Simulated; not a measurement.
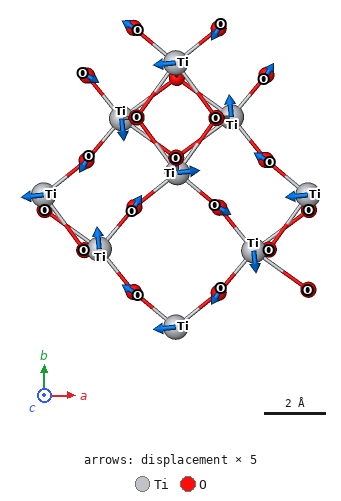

A relaxation of solid TiO2 (set up in I4/m). The starting structure is drawn; blue arrows show the displacements (the part carried along by the change of the cell is left out), 5 times their true length.

A ball-and-stick model of the atoms within 5.8 Å of the atom that moves most (axes of the conventional cell (2 times the calculation's cell)), seen along the c axis. Lengths and directions refer to the drawn axes.

The run lets cell and atoms move.

Computed with Kohn-Sham DFT of a periodic cell, PBE, built-in PAW.

The input:
```yaml
crystal:
  lattice:
    - [-4.3507577183, 4.3507577183, 1.8875555959]
    - [4.3507577183, -4.3507577183, 1.8875555959]
    - [4.3507577183, 4.3507577183, -1.8875555959]
  atoms:
    - { symbol: Ti, position: [0.292281705, 0.997144755, 0.28942646] }
    - { symbol: Ti, position: [0.002855245, 0.292281705, 0.29513695] }
    - { symbol: Ti, position: [0.997144755, 0.707718295, 0.70486305] }
    - { symbol: Ti, position: [0.707718295, 0.002855245, 0.71057354] }
    - { symbol: O, position: [0.498863825, 0.849215285, 0.34807911] }
    - { symbol: O, position: [0.16166202, 0.1596026, 0.32126462] }
    - { symbol: O, position: [0.150784715, 0.498863825, 0.64964854] }
    - { symbol: O, position: [0.1596026, 0.83833798, 0.99794058] }
    - { symbol: O, position: [0.8403974, 0.16166202, 0.00205942] }
    - { symbol: O, position: [0.849215285, 0.501136175, 0.35035146] }
    - { symbol: O, position: [0.83833798, 0.8403974, 0.67873538] }
    - { symbol: O, position: [0.501136175, 0.150784715, 0.65192089] }
hamiltonian:
  xc: pbe
  pseudopotentials: { kind: paw }
kpoints:
  mp_grid: { grid: [6, 6, 6] }
scf:
  occupations: { method: fermi_dirac, width: 0.05 }
output:
  forces: true
  stress: true
  eigenvalues: true
  write_density: true
  write_potential: true
  elf: true
  volumetric_format: npy
relax:
  f_tol: 0.01
  max_steps: 40
  cell: { stress_tol: 0.05, p_target: 20.0 }
```

Run as
```bash
dft run input.yaml --threads 4 --pin off --max-ram 11264MiB --backend cpu --events-out ev --progress --plain --runs-dir out
```

Question: Atoms of which element are displaced furthest, and by how much?

Answer: Titanium: up to 0.15 Å, against 0.09 Å for oxygen.

Question: What happened in the run?

Answer: The largest moves relative to the cell, 0.15 Å, are those of Ti atoms. Largest moves by element: Ti 0.15 Å, O 0.09 Å. The volume changes by −7.3 %, with a = b 8.702 → 8.460 Å (−2.8 %), c 3.775 → 3.703 Å (−1.9 %). Near-neighbour distances that change, for instance: O–Ti 2.211 → 2.078 Å, Ti–Ti 3.178 → 3.092 Å, O–Ti 1.801 → 1.740 Å, O–Ti 1.952 → 1.912 Å. Among the angles between lasting bonds that change: O–Ti–O 92.5° → 84.8°, O–Ti–O 166.2° → 173.4°, O–Ti–O 164.4° → 157.6°. The space group stays I4/m (No. 87). Over 11 accepted moves (15 points after the start) the energy rises by 61.1 meV per atom. With the target pressure of 20 GPa, the enthalpy E + pV changes by −47.2 meV per atom. The largest force component goes from 0.19 to 0.004 eV/Å. The pressure goes from 3.20 to 20.00 GPa. The line search rejected the trial steps at points 8, 11 of the run, counted from 0. The SCF was repeated twice at an unchanged geometry on a basis and grid sized afresh for the cell, which shifted the energy by 2.4 meV per atom at most.

Cost: the PBE cell relaxation behind this (12 atoms in its input) took 1.8 min (wall time) on 4 threads of Arm Neoverse V1, with a peak memory of 0.7 GiB. The host was shared, and the program was a development build.
